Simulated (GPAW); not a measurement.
# Ti (Im-3m) in GPAW: a series of runs

The runs below take Ti through phonons, Fermi surface, ts, elastic constants, with rSCAN+D3(BJ), LDA, PBE+TS, PBEsol.

Program: GPAW 26.7.0. These are calculated values, not measurements. Logs are shortened: lines on timing, memory, paths and dates and some standing lists are left out, and cuts for length are marked. The log counts tension as positive stress, the text compression.

## (1) The structure

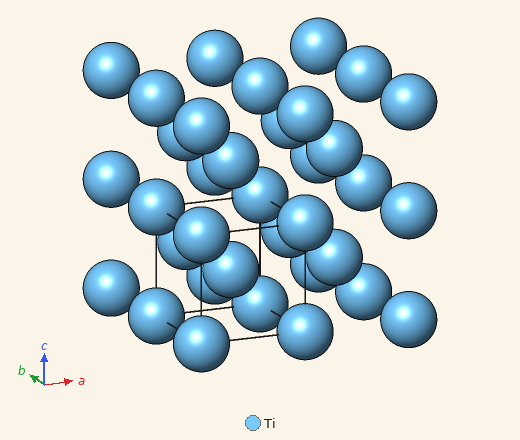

The structure, seen slightly off an axis (titanium blue).

This isn't the form of Ti at room conditions, which is hcp.

## (2) Phonons, rSCAN+D3(BJ)

File run.py:

```python
import json
import numpy as np
import spglib
from ase import Atoms
from ase.calculators.mixing import SumCalculator
from ase.io import read, write
from dftd3.ase import DFTD3
from phonopy import Phonopy
from phonopy.structure.atoms import PhonopyAtoms
from gpaw import GPAW, PW

atoms = read('Ti.cif')
cell, positions, numbers = spglib.find_primitive(
    (atoms.cell[:], atoms.get_scaled_positions(), atoms.numbers), symprec=1e-4)
atoms = Atoms(numbers, cell=cell, scaled_positions=positions, pbc=True)

calc = GPAW(mode=PW(510),
            xc='MGGA_X_RSCAN+MGGA_C_RSCAN',
            kpts={'size': (8, 8, 8), 'gamma': True},
            occupations={'name': 'fermi-dirac', 'width': 0.05},
            nbands=14,
            convergence={'density': 1e-06, 'eigenstates': 1e-09},
            maxiter=150,
            txt='gpaw.txt')
atoms.calc = SumCalculator([calc, DFTD3(method='rscan', damping='d3bj')])
energy = atoms.get_potential_energy()
forces = atoms.get_forces()
stress = atoms.get_stress()
calc.write('gs.gpw')
write('result.traj', atoms)
print('Cell:', atoms.cell.cellpar().round(4))
print(atoms.get_scaled_positions().round(5))

def force_constants(scale):
    unit = PhonopyAtoms(symbols=atoms.get_chemical_symbols(), cell=atoms.cell[:] * scale**(1 / 3),
                        scaled_positions=atoms.get_scaled_positions())
    ph = Phonopy(unit, supercell_matrix=np.diag([2, 2, 2]), primitive_matrix=np.eye(3), symprec=1e-4)
    ph.generate_displacements(distance=0.03)
    forces = []
    for i, sc in enumerate(ph.supercells_with_displacements):
        a = Atoms(sc.symbols, cell=sc.cell, scaled_positions=sc.scaled_positions, pbc=True)
        c = GPAW(mode=PW(510),
                 xc='MGGA_X_RSCAN+MGGA_C_RSCAN',
                 kpts={'size': (4, 4, 4), 'gamma': True},
                 occupations={'name': 'fermi-dirac', 'width': 0.05},
                 nbands=74,
                 convergence={'density': 1e-06, 'eigenstates': 1e-09},
                 maxiter=150,
                 txt=f'disp-{scale:.3f}-{i:02d}.txt')
        a.calc = SumCalculator([c, DFTD3(method='rscan', damping='d3bj')])
        f = a.get_forces()
        forces.append(f - f.mean(axis=0))
        print(f'displacement {i}: drift', f.mean(axis=0).round(5), flush=True)
    ph.forces = forces
    ph.produce_force_constants()
    ph.symmetrize_force_constants()
    return ph

qpoints = [[0.0, 0.0, 0.0], [0.0, 0.0, 0.5], [0.0, 0.5, 0.0], [0.0, 0.5, 0.5], [0.5, 0.0, 0.0], [0.5, 0.0, 0.5], [0.5, 0.5, 0.0], [0.5, 0.5, 0.5]]
results = {}
for scale in [1.0]:
    ph = force_constants(scale)
    ph.run_qpoints(qpoints)
    nu = ph.qpoints.frequencies * 33.35641  # THz to cm^-1
    results[f'{scale:.3f}'] = nu.tolist()
    for qp, f in zip(qpoints, nu):
        print(scale, np.round(qp, 4), f.round(2))

path = atoms.cell.bandpath('GHNGPH,PN', npoints=60, eps=1e-4)
ph.run_qpoints(path.kpts)
results['path'] = (ph.qpoints.frequencies * 33.35641).tolist()
results['path_q'] = path.kpts.tolist()
x, ticks, names = path.get_linear_kpoint_axis()
results['axis'] = [x.tolist(), list(ticks), names]
ph.run_mesh([15, 15, 15], is_gamma_center=True)
ph.run_thermal_properties(temperatures=[0, 100, 200, 300, 500, 800], cutoff_frequency=0.05)
tp = ph.thermal_properties
results['thermal'] = [list(v) for v in (tp.temperatures, tp.free_energy, tp.entropy, tp.heat_capacity)]
for t, fv, s, cv in zip(*results['thermal']):
    print(f'{t:6.0f} K  F {fv:9.4f} kJ/mol  S {s:9.4f} J/K/mol  Cv {cv:9.4f} J/K/mol')
json.dump(results, open('phonons.json', 'w'))
```

File Ti.cif:

```cif
data_Ti
_cell_length_a 3.28200000
_cell_length_b 3.28200000
_cell_length_c 3.28200000
_cell_angle_alpha 90.00000000
_cell_angle_beta 90.00000000
_cell_angle_gamma 90.00000000
_space_group_name_H-M_alt 'Im-3m'
_space_group_name_Hall '-I 4 2 3'
_space_group_IT_number 229
loop_
_space_group_symop_operation_xyz
'x,y,z'
'-x,-y,-z'
'-y,x,z'
'y,-x,-z'
'-x,-y,z'
'x,y,-z'
'y,-x,z'
'-y,x,-z'
'x,-y,-z'
'-x,y,z'
'-y,-x,-z'
'y,x,z'
'-x,y,-z'
'x,-y,z'
'y,x,-z'
'-y,-x,z'
'z,x,y'
'-z,-x,-y'
'z,-y,x'
'-z,y,-x'
'z,-x,-y'
'-z,x,y'
'z,y,-x'
'-z,-y,x'
'-z,x,-y'
'z,-x,y'
'-z,-y,-x'
'z,y,x'
'-z,-x,y'
'z,x,-y'
'-z,y,x'
'z,-y,-x'
'y,z,x'
'-y,-z,-x'
'x,z,-y'
'-x,-z,y'
'-y,z,-x'
'y,-z,x'
'-x,z,y'
'x,-z,-y'
'-y,-z,x'
'y,z,-x'
'-x,-z,-y'
'x,z,y'
'y,-z,-x'
'-y,z,x'
'x,-z,y'
'-x,z,-y'
'x+1/2,y+1/2,z+1/2'
'-x+1/2,-y+1/2,-z+1/2'
'-y+1/2,x+1/2,z+1/2'
'y+1/2,-x+1/2,-z+1/2'
'-x+1/2,-y+1/2,z+1/2'
'x+1/2,y+1/2,-z+1/2'
'y+1/2,-x+1/2,z+1/2'
'-y+1/2,x+1/2,-z+1/2'
'x+1/2,-y+1/2,-z+1/2'
'-x+1/2,y+1/2,z+1/2'
'-y+1/2,-x+1/2,-z+1/2'
'y+1/2,x+1/2,z+1/2'
'-x+1/2,y+1/2,-z+1/2'
'x+1/2,-y+1/2,z+1/2'
'y+1/2,x+1/2,-z+1/2'
'-y+1/2,-x+1/2,z+1/2'
'z+1/2,x+1/2,y+1/2'
'-z+1/2,-x+1/2,-y+1/2'
'z+1/2,-y+1/2,x+1/2'
'-z+1/2,y+1/2,-x+1/2'
'z+1/2,-x+1/2,-y+1/2'
'-z+1/2,x+1/2,y+1/2'
'z+1/2,y+1/2,-x+1/2'
'-z+1/2,-y+1/2,x+1/2'
'-z+1/2,x+1/2,-y+1/2'
'z+1/2,-x+1/2,y+1/2'
'-z+1/2,-y+1/2,-x+1/2'
'z+1/2,y+1/2,x+1/2'
'-z+1/2,-x+1/2,y+1/2'
'z+1/2,x+1/2,-y+1/2'
'-z+1/2,y+1/2,x+1/2'
'z+1/2,-y+1/2,-x+1/2'
'y+1/2,z+1/2,x+1/2'
'-y+1/2,-z+1/2,-x+1/2'
'x+1/2,z+1/2,-y+1/2'
'-x+1/2,-z+1/2,y+1/2'
'-y+1/2,z+1/2,-x+1/2'
'y+1/2,-z+1/2,x+1/2'
'-x+1/2,z+1/2,y+1/2'
'x+1/2,-z+1/2,-y+1/2'
'-y+1/2,-z+1/2,x+1/2'
'y+1/2,z+1/2,-x+1/2'
'-x+1/2,-z+1/2,-y+1/2'
'x+1/2,z+1/2,y+1/2'
'y+1/2,-z+1/2,-x+1/2'
'-y+1/2,z+1/2,x+1/2'
'x+1/2,-z+1/2,y+1/2'
'-x+1/2,z+1/2,-y+1/2'
loop_
_atom_site_label
_atom_site_type_symbol
_atom_site_symmetry_multiplicity
_atom_site_Wyckoff_symbol
_atom_site_fract_x
_atom_site_fract_y
_atom_site_fract_z
_atom_site_occupancy
Ti1 Ti 2 a 0.0000000000 0.0000000000 0.0000000000 1
```

Potentials or basis: GPAW PAW data sets (gpaw-data 1.2.1), pw.

Command:

```bash
OMP_NUM_THREADS=1 python run.py
```

gpaw.txt:

```text
__  _  _
 | _ |_)|_||  |
 |__||  | ||/\| - 26.7.0

Input parameters:
  mode=PW(ecut=510.0),
  convergence={'density': 1e-06, 'eigenstates': 1e-09},
  kpts=MonkhorstPack(size=(8, 8, 8), gamma=True),
  maxiter=150,
  nbands=14,
  occupations=Occupations(name='fermi-dirac', width=0.05),
  xc=XC(name='MGGA_X_RSCAN+MGGA_C_RSCAN')

Diagonalizing LCAO Hamiltonian
Converting LCAO to pw mode

       Ti

Atoms  # Å, Bohr magnetons
|   | symbol |        x |        y |        z |    initial magnetic moments |
|---|--------|----------|----------|----------|-----------------------------|
| 0 |     Ti | 0.000000 | 0.000000 | 0.000000 | ( 0.0000,  0.0000,  0.0000) |

Unit cell  # Å
| periodic |         x |         y |         z |  lengths |     angles |
|----------|-----------|-----------|-----------|----------|------------|
|      yes | -1.641000 |  1.641000 |  1.641000 | 2.842295 | 109.471221 |
|      yes |  1.641000 | -1.641000 |  1.641000 | 2.842295 | 109.471221 |
|      yes |  1.641000 |  1.641000 | -1.641000 | 2.842295 | 109.471221 |

Number of symmetries: 48
Symmetry operations  # r_c * U_cc + t_c -> r_c
|    | kind |            matrix            |
|----|------|------------------------------|
|  0 |  σ   |  1, 1, 1,  0, 0,-1,  0,-1, 0 |
|  1 |  C4  |  1, 1, 1,  0, 0,-1, -1, 0, 0 |
|  2 |  C2  |  1, 1, 1,  0,-1, 0,  0, 0,-1 |
|  3 |  S6  |  1, 1, 1,  0,-1, 0, -1, 0, 0 |
|  4 |  S6  |  1, 1, 1, -1, 0, 0,  0, 0,-1 |
|  5 |  C4  |  1, 1, 1, -1, 0, 0,  0,-1, 0 |
|  6 |  E   |  1, 0, 0,  0, 1, 0,  0, 0, 1 |
|  7 |  σ   |  1, 0, 0,  0, 1, 0, -1,-1,-1 |
|  8 |  σ   |  1, 0, 0,  0, 0, 1,  0, 1, 0 |
|  9 |  C3  |  1, 0, 0,  0, 0, 1, -1,-1,-1 |
| 10 |  C3  |  1, 0, 0, -1,-1,-1,  0, 1, 0 |
| 11 |  σ   |  1, 0, 0, -1,-1,-1,  0, 0, 1 |
| 12 |  σ   |  0, 1, 0,  1, 0, 0,  0, 0, 1 |
| 13 |  C2  |  0, 1, 0,  1, 0, 0, -1,-1,-1 |
| 14 |  C3  |  0, 1, 0,  0, 0, 1,  1, 0, 0 |
| 15 |  S4  |  0, 1, 0,  0, 0, 1, -1,-1,-1 |
| 16 |  S4  |  0, 1, 0, -1,-1,-1,  1, 0, 0 |
| 17 |  C3  |  0, 1, 0, -1,-1,-1,  0, 0, 1 |
| 18 |  C3  |  0, 0, 1,  1, 0, 0,  0, 1, 0 |
| 19 |  S4  |  0, 0, 1,  1, 0, 0, -1,-1,-1 |
| 20 |  σ   |  0, 0, 1,  0, 1, 0,  1, 0, 0 |
| 21 |  C3  |  0, 0, 1,  0, 1, 0, -1,-1,-1 |
| 22 |  C2  |  0, 0, 1, -1,-1,-1,  1, 0, 0 |
| 23 |  S4  |  0, 0, 1, -1,-1,-1,  0, 1, 0 |
| 24 |  C4  |  0, 0,-1,  1, 1, 1,  0,-1, 0 |
| 25 |  σ   |  0, 0,-1,  1, 1, 1, -1, 0, 0 |
| 26 |  S6  |  0, 0,-1,  0,-1, 0,  1, 1, 1 |
| 27 |  C2  |  0, 0,-1,  0,-1, 0, -1, 0, 0 |
| 28 |  C4  |  0, 0,-1, -1, 0, 0,  1, 1, 1 |
| 29 |  S6  |  0, 0,-1, -1, 0, 0,  0,-1, 0 |
| 30 |  S6  |  0,-1, 0,  1, 1, 1,  0, 0,-1 |
| 31 |  C4  |  0,-1, 0,  1, 1, 1, -1, 0, 0 |
| 32 |  C4  |  0,-1, 0,  0, 0,-1,  1, 1, 1 |
| 33 |  S6  |  0,-1, 0,  0, 0,-1, -1, 0, 0 |
| 34 |  σ   |  0,-1, 0, -1, 0, 0,  1, 1, 1 |
| 35 |  C2  |  0,-1, 0, -1, 0, 0,  0, 0,-1 |
| 36 |  C2  | -1, 0, 0,  1, 1, 1,  0, 0,-1 |
| 37 |  S6  | -1, 0, 0,  1, 1, 1,  0,-1, 0 |
| 38 |  S6  | -1, 0, 0,  0, 0,-1,  1, 1, 1 |
| 39 |  C2  | -1, 0, 0,  0, 0,-1,  0,-1, 0 |
| 40 |  C2  | -1, 0, 0,  0,-1, 0,  1, 1, 1 |
| 41 |  i   | -1, 0, 0,  0,-1, 0,  0, 0,-1 |
| 42 |  S4  | -1,-1,-1,  1, 0, 0,  0, 1, 0 |
| 43 |  C3  | -1,-1,-1,  1, 0, 0,  0, 0, 1 |
| 44 |  C3  | -1,-1,-1,  0, 1, 0,  1, 0, 0 |
| 45 |  σ   | -1,-1,-1,  0, 1, 0,  0, 0, 1 |
| 46 |  S4  | -1,-1,-1,  0, 0, 1,  1, 0, 0 |
| 47 |  C2  | -1,-1,-1,  0, 0, 1,  0, 1, 0 |

BZ-sampling:
  Number of BZ points: 512
  Number of IBZ points: 29

  Monkhorst-Pack size: [8, 8, 8]
  Monkhorst-Pack shift: [0.0625, 0.0625, 0.0625]

K-points  # in reciprocal-cell coordinates
|     |                                coordinates |     weight |
|-----|--------------------------------------------|------------|
|   0 | (  0.00000000,   0.00000000,   0.00000000) | 0.00195312 |
|   1 | (  0.12500000,   0.00000000,   0.00000000) | 0.02343750 |
|   2 | (  0.12500000,   0.12500000,  -0.12500000) | 0.01171875 |
|   3 | (  0.25000000,   0.00000000,  -0.12500000) | 0.04687500 |
|   4 | (  0.25000000,   0.00000000,   0.00000000) | 0.02343750 |
|   5 | (  0.25000000,   0.12500000,  -0.12500000) | 0.04687500 |
|   6 | (  0.25000000,   0.25000000,  -0.25000000) | 0.01171875 |
|   7 | (  0.25000000,   0.25000000,   0.25000000) | 0.00390625 |
|   8 | (  0.37500000,  -0.12500000,  -0.12500000) | 0.01562500 |
|   9 | (  0.37500000,   0.00000000,  -0.12500000) | 0.09375000 |
| ... |                                            |            |
|  28 | (  0.50000000,   0.50000000,   0.50000000) | 0.00195312 |

Plane wave coefficients: 476
Cutoff: 510.0 eV

Spin-components: 1 (collinear spins)
Bands:           14
Projectors:      6
Spin-degeneracy: 2
Datatype:        complex128

Parallelization:
  kpt:    1
  domain: 1
  band:   1

Density:
  Valence electrons: 12.0
  Components: 1
  Grid points: [15 15 15]
  Charge: 0.0  # |e|

Potential:
  Grid points: [15 15 15]

species:
  Ti:
    name:    Titanium
    Z:       22.0
    valence: 12
    core:    10
    charge:  0.0  # [|e|]
    compensation charges:
      type: gauss
      rc: 0.38  # [Å]
      lmax: 2
    cutoffs:
      filter: 2.23  # [Å]
      core: 1.02  # [Å]
    projectors
    | kind |    occ | energy [eV] | rcut [Å] |
    |------|--------|-------------|----------|
    |   3s |  2.000 |     -62.623 |    1.270 |
    |   4s |  2.000 |      -4.466 |    1.270 |
    |   3p |  6.000 |     -38.862 |    1.058 |
    |   4p |  0.000 |      -1.466 |    1.058 |
    |   3d |  2.000 |      -4.258 |    1.058 |
    |    d |        |      22.953 |    1.058 |

    Using partial waves for Ti as LCAO basis

Reference energy: -23224.014282  # eV

eigensolver:
  PPCG
  Converge bands: occupied
  niter=2

density mixing:
  MSR1-Mixer
  Pratt-step length: 0.05
  Maximum mixing coefficient: 0.75
  Old densities: 10
  SVD Regularization: 0.005
  Good broyden scale: 1.0
  Trust region scale: 1.0
  Backstep threshold: 4.0
  History deletion threshold: 6.0
  Fourier metric: weight=20.0, sigma=0.015

occupation numbers:
  Fermi-Dirac:
    width: 0.0500  # eV

poisson solver:
  ecut: 4080.0  # eV

xc functional:
  name: MGGA_X_RSCAN+MGGA_C_RSCAN with 2 nearest neighbor stencil

convergence criteria:
- Maximum integral of absolute [dens]ity change: 1e-06 electrons / valence electron
- Maximum integral of absolute [eigenst]ate change: 1e-09 eV^2 / valence electron
- Maximum [total energy] change in last 3 cyles: 0.0005 eV / valence electron
maximum number of iterations: 150

SCF iterations
|iter     | |      energy | eigst |  dens |
|---------|-|-------------|-------|-------|
|iter:   1| |  -22.486136 | -0.11 |       |
|iter:   2| |  -15.736011 | -1.62 | -1.23 |
|iter:   3| |  -15.564929 | -1.64 | -1.24 |
|iter:   4| |  -15.569686 | -3.42 | -1.94 |
|iter:   5| |  -15.571530 | -4.36 | -2.45 |
|iter:   6| |  -15.571688c| -4.71 | -3.06 |
|iter:   7| |  -15.571703c| -5.80 | -3.37 |
|iter:   8| |  -15.571703c| -7.03 | -4.16 |
|iter:   9| |  -15.571703c| -9.15c| -5.25 |
|iter:  10| |  -15.571703c| -9.35c| -5.70 |
|iter:  11| |  -15.571703c|-10.24c| -6.68c|

Converged in 11 steps
Energy contributions relative to reference atoms: (reference = -23224.014282)

Energy contributions:
  Kinetic:           4.839486
  Coulomb:          -4.615782
  Zero:             -0.192505
  External:          0.000000
  Xc:              -15.592952
  Entropy:          -0.019898
  Spinorbit:         0.000000
  ----------------------------
  Free energy:     -15.581652
  Extrapolated:    -15.571703

dipole moment: (-5.223239, -5.223239, -5.223239)  # |e|*Ang

Fermi level: 8.058
Eigenvalues  # (at kpt = [0.000, 0.000, 0.000])
| band index |      eig [eV] | occ [0-2] |
|------------|---------------|-----------|
|          0 |       -50.834 |     2.000 |
|          1 |       -25.689 |     2.000 |
|          2 |       -25.689 |     2.000 |
|          3 |       -25.689 |     2.000 |
|          4 |         1.776 |     2.000 |
|          5 |         9.165 |     0.000 |
|          6 |         9.165 |     0.000 |
|          7 |         9.165 |     0.000 |
|          8 |        10.898 |     0.000 |
|          9 |        10.898 |     0.000 |
|         10 |        26.099 |     0.000 |
|         11 |        26.099 |     0.000 |
|         12 |        26.099 |     0.000 |
|         13 |        32.120 |     0.000 |

No gap
No difference between direct/indirect transitions

Forces  # eV/Ang
|       x |        y |        z |
|---------|----------|----------|
| 0.00000 | -0.00000 | -0.00000 |  # Ti   0

Stress tensor  # eV/Ang^3
|        x |         y |         z |
|----------|-----------|-----------|
| 0.023372 |  0.000000 |  0.000000 |
| 0.000000 |  0.023372 | -0.000000 |
| 0.000000 | -0.000000 |  0.023372 |

# Writing to gs.gpw (mode='')
```

Wall time 4.7 min (1 thread of AMD EPYC 7B13 (Zen 3), shared host); peak memory 0.46 GiB.

Results:

```yaml
Free_energy: -15.9324 eV
Pressure: -7.0 GPa
Band_gap_on_the_k_mesh: none (metal or under the smearing width)
Highest_phonon_frequency: 179 cm⁻¹
Most_unstable_mode: 189i cm⁻¹
Dispersion_energy_per_atom: -0.351 eV
```

Phonon frequencies in cm⁻¹ (negative: imaginary):
| q point | frequencies |
| --- | --- |
| (0.000, 0.000, 0.000) | 0 0 0 |
| (0.000, 0.000, 0.500) | -189 111 159 |
| (0.000, 0.500, 0.000) | -189 111 159 |
| (0.000, 0.500, 0.500) | -189 111 159 |
| (0.500, 0.000, 0.000) | -189 111 159 |
| (0.500, 0.000, 0.500) | -189 111 159 |
| (0.500, 0.500, 0.000) | -189 111 159 |
| (0.500, 0.500, 0.500) | 179 179 179 |

Caveat: the cell is more than 3 GPa from zero pressure, which shifts response properties; the cutoff is short for stress and forces, so pressures can be off by a GPa or more; some modes are imaginary; phonon bands are interpolated from a small supercell; the PAW data sets were made with another functional, which shifts forces and pressure a little; pairwise dispersion overbinds metals, which lowers pressure and volume.

[end of part 1 of 3]
